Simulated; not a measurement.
A Fermi-surface calculation for Y₄Sb₃ in space group I-43d.

Input file:

```yaml
crystal:
  lattice:
    - [-4.525, 4.525, 4.525]
    - [4.525, -4.525, 4.525]
    - [4.525, 4.525, -4.525]
  atoms:
    - { symbol: "Y", position: [0.148, 0.148, 0.148] }
    - { symbol: "Y", position: [0.852, 0.5, 0.0] }
    - { symbol: "Y", position: [0.5, 0.0, 0.352] }
    - { symbol: "Y", position: [0.0, 0.852, 0.5] }
    - { symbol: "Y", position: [0.352, 0.5, 0.0] }
    - { symbol: "Y", position: [0.648, 0.648, 0.648] }
    - { symbol: "Y", position: [0.0, 0.352, 0.5] }
    - { symbol: "Y", position: [0.5, 0.0, 0.852] }
    - { symbol: Sb, position: [0.25, 0.625, 0.375] }
    - { symbol: Sb, position: [0.375, 0.25, 0.625] }
    - { symbol: Sb, position: [0.75, 0.875, 0.125] }
    - { symbol: Sb, position: [0.125, 0.75, 0.875] }
    - { symbol: Sb, position: [0.625, 0.375, 0.25] }
    - { symbol: Sb, position: [0.875, 0.125, 0.75] }
basis:
  ecutwfc: 500
kpoints:
  mp_grid: { grid: [6, 6, 6] }
hamiltonian:
  xc: r2scan
scf:
  occupations: { method: gaussian, width: 0.05 }
output:
  forces: true
  eigenvalues: true
  eigenstates:
    nscf_kmesh: { grid: [16, 16, 16] }
    top_band: c6
    de_dk: true
    localisation: true
  stress: true
checkpoint:
  write: ck
  compress: false
  write_wavefunctions: false
  write_every: 100000
```

Launched as:

```sh
dft run input.yaml --threads 4 --pin off --max-ram 9216MiB --backend cpu --events-out ev --progress --plain --runs-dir out
```

The calculation used DFT r2SCAN, scalar-relativistic, plane waves, PAW; levels and slopes on a dense k mesh at the converged density. No spin polarisation. The levels come from a k mesh of 16×16×16 points. Unrelaxed database geometry (residual pressure 4 GPa).

Six bands cross the Fermi level; this is a three-dimensional metal. The density of states at the Fermi level is 13 states/eV per primitive cell. The intraband plasma frequency is 2.3 eV in all directions.

Band 87: two hole pockets centred at P (each 0.67 % of the zone); mean Fermi speed 2.9 × 10⁵ m/s; weight Y (75 %) and Sb (25 %).
Band 88: two hole pockets centred at P (each 1.5 % of the zone); mean Fermi speed 2.4 × 10⁵ m/s; weight Y (77 %) and Sb (23 %).
Band 89: one electron pocket centred at Γ (1.2 % of the zone) and a sheet that is open in all directions, neither an electron nor a hole pocket (the band is filled at Γ and H and empty at P and N); mean Fermi speed 1.9 × 10⁵ m/s.
Band 90: one electron pocket centred at H (37 % of the zone) and one electron pocket centred at Γ (0.44 % of the zone); mean Fermi speed 2.6 × 10⁵ m/s; weight Y (76 %) and Sb (24 %).
Band 91: one electron pocket centred at H (8.9 % of the zone) and one electron pocket centred at Γ (0.37 % of the zone).
Band 92: one electron pocket centred at H (5.5 % of the zone); mean Fermi speed 2.8 × 10⁵ m/s; weight Y (79 %) and Sb (21 %).
A pocket cut by a face of the zone is counted once with the part on the opposite face.
Weights are shares of the states' density in the atoms' Voronoi cells.
The shape of the surface of band 89 and band 90 changes its kind within 0.04 eV of this level, so small parts may appear, vanish, join or separate.

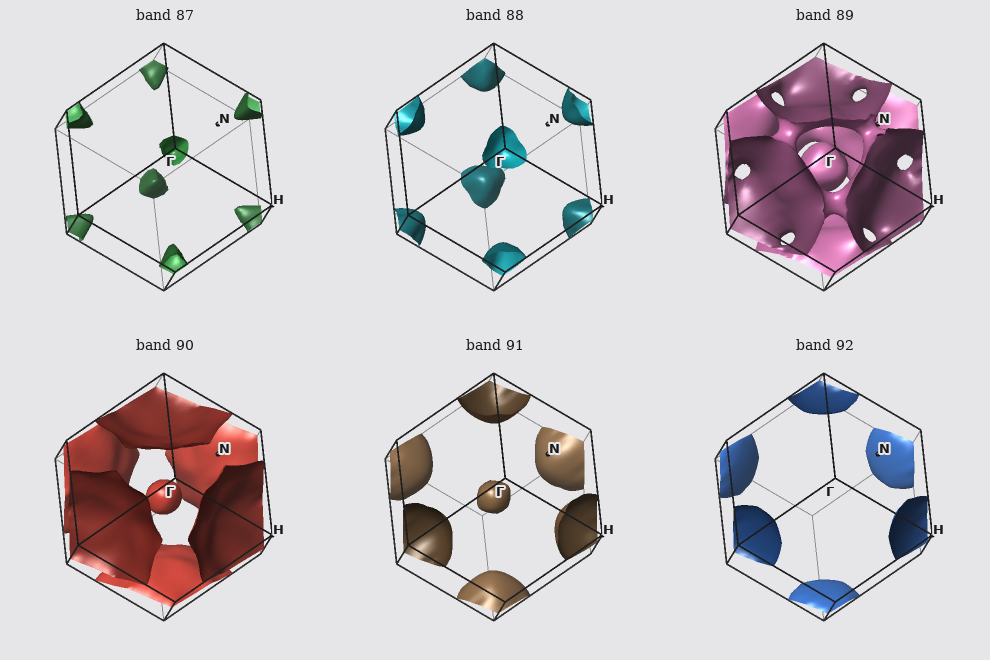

Each panel holds one band. The brighter face of a sheet looks towards empty states.

Spin-orbit coupling is left out; with Y and Sb it can split, shift or remove sheets. Necks and pockets thinner than about two mesh steps aren't resolved, so separate pockets may in truth be joined.

Time for the whole run: 11 min on 4 threads of Arm Neoverse N1 (shared host), peak memory 4.1 GiB.
